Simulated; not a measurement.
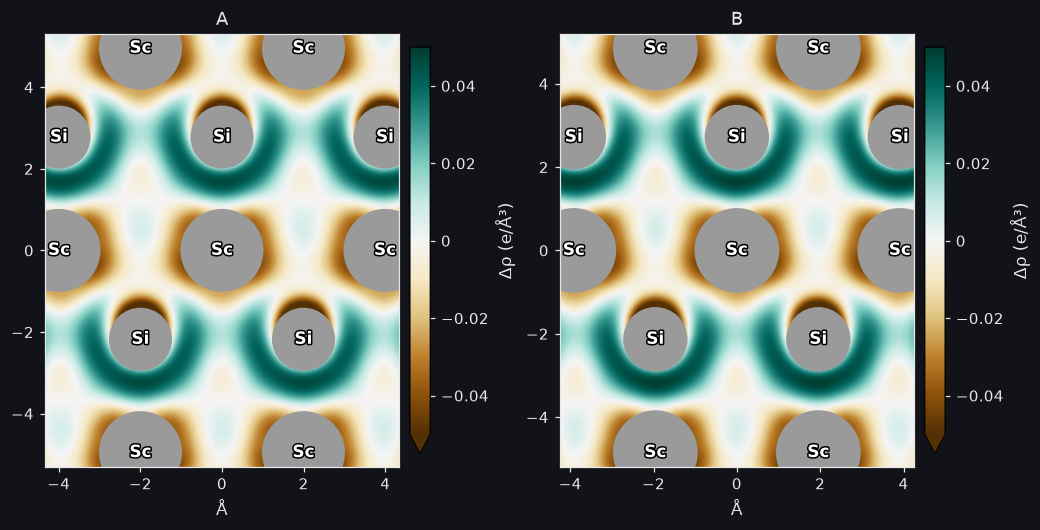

ScSi: deformation density on the (001) plane of the conventional cell at two volumes, with the same fractional coordinates and one colour scale. Grey discs cover the cores. Panel B has 94 % of the volume of panel A.

Space group Cmcm. The cell comes from a database of computed structures, not from a measurement.

The calculation used an electronic-structure code, DFT r2SCAN, scalar-relativistic, plane waves, PAW.

### What changes between the database cell and the scaled one?

From A to B, Sc–Si goes from 2.77 to 2.72 Å, and Δρ at its midpoint from +0.019 to +0.018 e/Å³.
- The pressure is −0.4 GPa in A and 7.1 GPa in B.
- The rearranged charge is 0.17 e an atom in A and 0.17 e in B.

Run times: 74 s (base cell) and 79 s (scaled cell), on 1 thread of Arm Neoverse V2 (shared host).
